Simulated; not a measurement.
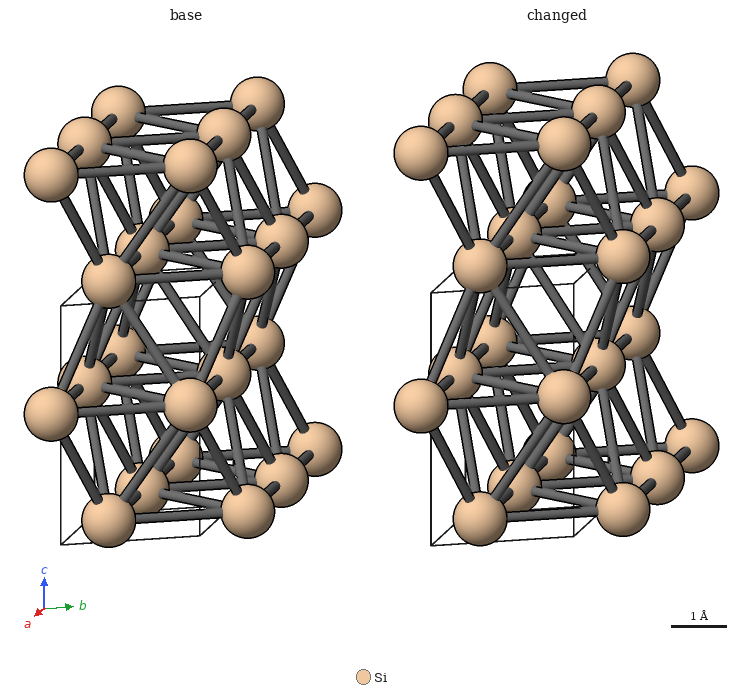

Left: a symmetric starting cell of Si. Right: the same structure after one change, at the same scale. A ball-and-stick model of the cell of the calculation, repeated 3 × 2 × 2 with one cell outlined, seen slightly off an axis.

Method: DFT PBE, scalar-relativistic, plane waves, PAW. Set-up: plane-wave cutoff 420 eV; k-point mesh 15 × 15 × 8; occupations gaussian; smearing width 0.1 eV; no spin polarisation.

Question: What was changed?

Answer: The cell is strained by +5.7 % along c and +2.7 % across it (volume +11.6 %), the atoms keeping their fractional coordinates. No relaxation follows. The starting cell wasn't computed here and needn't be at equilibrium, so the pressure needn't be due to the change alone.

Question: What does the change do?

Answer: The pressure is −5.5 GPa (not all of it need come from the change, since the unchanged cell can be under pressure at this level too). The principal stresses (compression positive) are −6.3 GPa along c and −5.0 GPa across it. All forces vanish by symmetry. Some distances before and after: Si–Si 2.729 → 2.860 Å, Si–Si 2.666 → 2.739 Å. The space group stays P6_3/mmc (No. 194).

The PBE single point behind this (2 atoms in its input) needed 4.4 s (wall time) on one thread (processor not recorded). The command was `dft run input.yaml --threads 1 --pin off --max-ram 1331MiB --backend cpu --events-out ev --progress --plain --runs-dir out`. The program was a development build.
